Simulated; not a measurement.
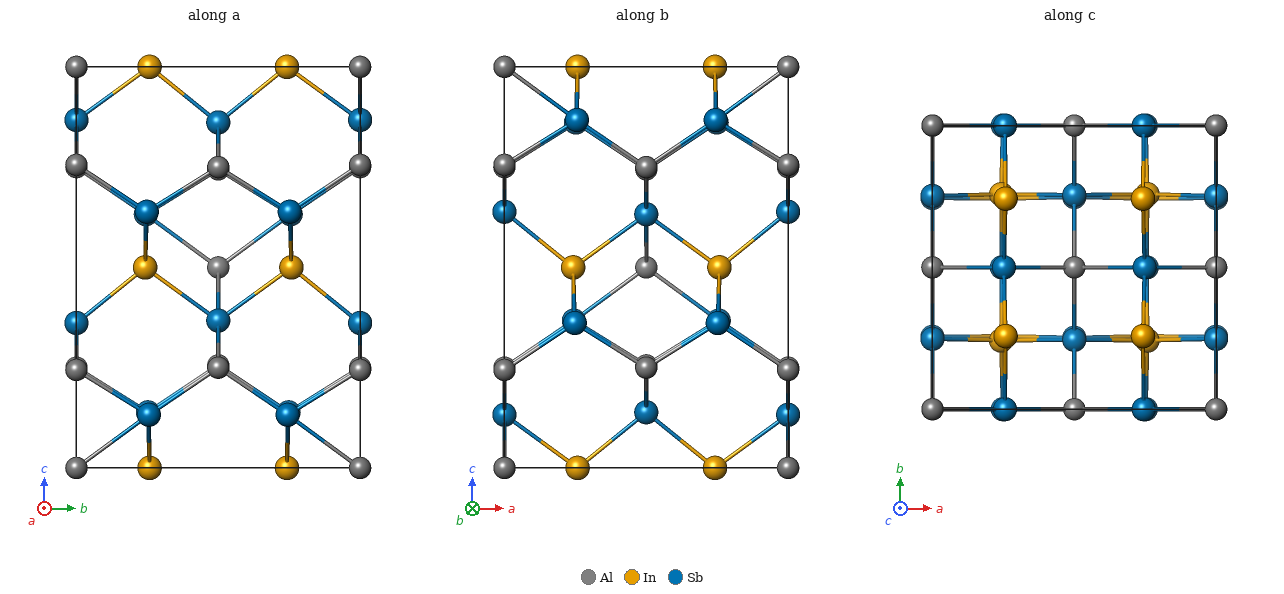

We look at a ball-and-stick model of the crystal along the a axis, along the b axis and along the c axis. The drawn cell (a repeat of the simulation cell) is outlined; an atom on or near a face, edge or corner is repeated at each equivalent position.

The composition is Al5In4Sb8.

Question: What does the coordination shell of Al look like?

Answer: Four Sb in a distorted tetrahedral arrangement.

Question: Give the coordination environment of In.

Answer: Four Sb in a tetrahedral arrangement.

Question: In how many dimensions do the bonds extend?

Answer: The bonds build a three-dimensional framework.

Starting structure: a structure listed in the Materials Project, repeated into a supercell with a point defect put in. The cell was then strained or its atoms displaced on purpose. The atoms were relaxed in a fixed cell with DFT PBEsol, scalar-relativistic, plane waves, PAW.

Run time: a run of the PBEsol relaxation behind this (17 atoms in its input) took 8.2 min on 4 threads of Arm Neoverse V1, with a peak memory of 2.2 GiB. The host was shared, so the time is rough. The program was a development build.
